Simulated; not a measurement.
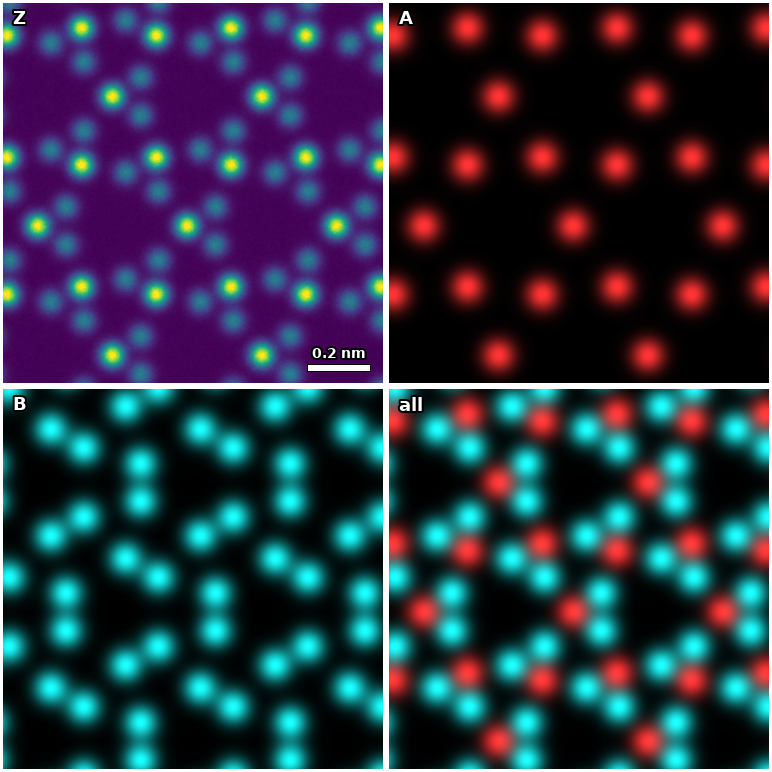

SiO2 (P3_121, No. 152) along [001]. Panel Z: Simulated incoherent Z contrast: every atom adds Z^1.6 spread by a probe of 0.63 Å full width; channelling and multiple scattering are left out. Shot noise was added. The other panels are simulated element maps (the number of atoms of one element along the beam, blurred by 0.9 Å; each on its own scale, no channelling); the last overlays them. Structure: the end point of a relaxation with DFT, PBEsol, plane waves, PAW.

```cif
data_structure
_symmetry_space_group_name_H-M 'P 1'
_symmetry_Int_Tables_number 1
_cell_length_a 4.9528
_cell_length_b 4.9528
_cell_length_c 5.4444
_cell_angle_alpha 90.000
_cell_angle_beta 90.000
_cell_angle_gamma 120.000
_cell_volume 115.66
loop_
_atom_site_label
_atom_site_type_symbol
_atom_site_fract_x
_atom_site_fract_y
_atom_site_fract_z
_atom_site_occupancy
Si1 Si 0.52914 0.52914 0.00000 1
Si2 Si 0.00000 0.47086 0.66667 1
Si3 Si 0.47086 0.00000 0.33333 1
O1 O 0.26603 0.41268 0.78624 1
O2 O 0.58732 0.85335 0.11957 1
O3 O 0.14665 0.73397 0.45291 1
O4 O 0.41268 0.26603 0.21376 1
O5 O 0.73397 0.14665 0.54709 1
O6 O 0.85335 0.58732 0.88043 1
```

Which element does each lettered map show?

A: Si, B: O. The projected cell (4.95 × 4.95 Å, 120°) holds 9 columns: 6 of O and 3 of Si. No column is shared by two of the mapped elements.

The PBEsol relaxation behind this (9 atoms in its input) took 24 s of wall time on 2 threads of AMD EPYC 7R13 (Zen 3), with a peak memory of 0.53 GiB. The command was `dft run input.yaml --threads 2 --pin off --max-ram 29491MiB --backend cpu --events-out ev --progress --plain --runs-dir out`. The host was shared, so the time is rough. The program was a development build.
